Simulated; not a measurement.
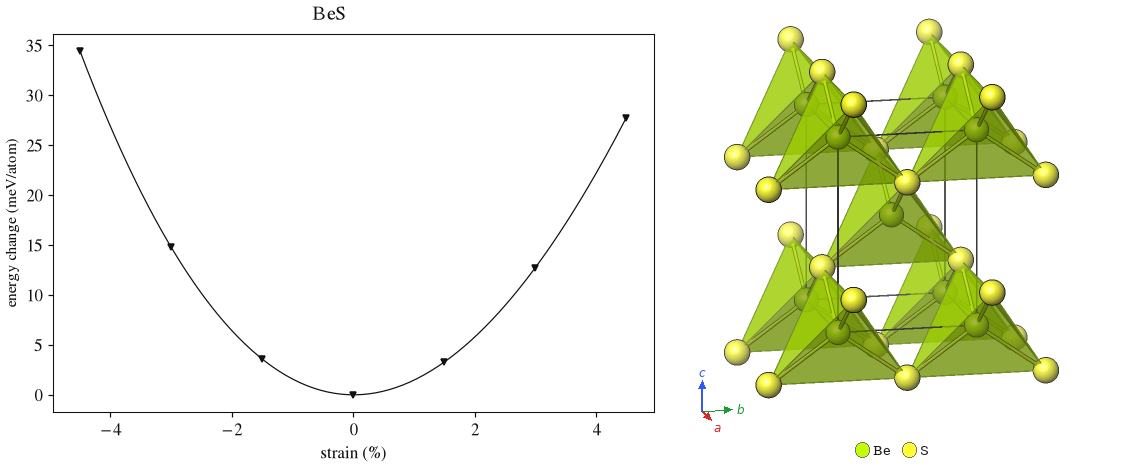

Computed with an electronic-structure code: energy, stress and cell of a relaxed crystal along a series of strains, atoms and what the cell freedom names relaxed within the symmetry; plane waves with PAW datasets, Γ-centred k mesh; energies extrapolated to zero smearing. Level: PBEsol, no spin polarisation.

wave cutoff 420 eV; k mesh 8×8×6; occupations Gaussian; smearing width 0.02 eV; strain kind biaxial in the ab plane; cell freedom length and tilt of c free.

Cell as given: a = 3.421 Å, b = 3.421 Å, c = 4.838 Å, α = 90.00°, β = 90.00°, γ = 90.00°; 4 atoms.

Energy change against strain for BeS, space group F-43m (No. 216). The cell is drawn beside the plot.

The energy rises on both sides of the starting structure, which is therefore the lowest of these points. The energy change is 34.43 meV/atom at strain −4.5 % and 27.77 meV/atom at 4.5 %; the lowest computed point is at strain 0.0 % (0.00 meV/atom), and no other minimum shows.

Wall times with 4 atoms in the input: PBEsol single point, 1.6 s; PBEsol cell relaxation (6 runs), 6.1 to 6.5 s each. They ran on one thread (processor not recorded). The times give a sense of scale, and aren't a controlled comparison. The program was a development build.
